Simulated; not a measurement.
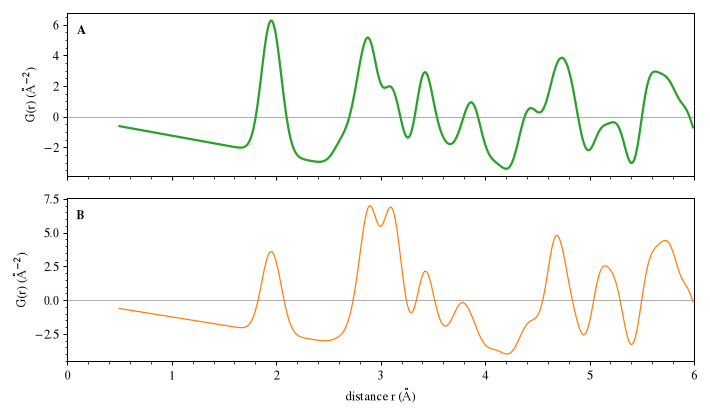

Two calculated pair distribution functions of the same structure of CuO, one with X-ray weights (atomic numbers) and one with neutron weights (tabulated coherent scattering lengths, natural isotope mix where the element has one), both with peak width σ = 0.08 Å. Basis of the simulation: the input geometry of an electronic-structure calculation (not necessarily at equilibrium).

```
Cu O
1.0
     4.68930    0.00000    0.00000
     0.00000    3.42680    0.00000
    -0.86055    0.00000    5.05944
Cu O
4 4
Direct
  0.25000 0.24680 0.00000
  0.25000 0.75320 0.50000
  0.75000 0.74680 0.00000
  0.75000 0.25320 0.50000
  0.48850 0.91710 0.25370
  0.48850 0.08290 0.75370
  0.98850 0.41710 0.25370
  0.98850 0.58290 0.75370
```

Q: Tell the X-ray curve from the neutron curve.

A: Curve A is the neutron PDF and B the X-ray PDF. The weight that changes most is that of Cu–Cu (first at 2.90 Å): 0.61 for X-rays, 0.33 for neutrons.

Q: Give the weight with which each partial g(r) enters the total (Faber–Ziman weights, summing to 1).

A:
```json
{"pair": "Cu–Cu", "X-ray": "0.61", "neutron": "0.33"}
{"pair": "Cu–O", "X-ray": "0.34", "neutron": "0.49"}
{"pair": "O–O", "X-ray": "0.05", "neutron": "0.18"}
```

Scattering lengths used: Cu 7.72 fm, O 5.80 fm.

Time and hardware: the run behind this (4 atoms in its input) took 28 s on 2 threads (processor not recorded). The program was a development build.
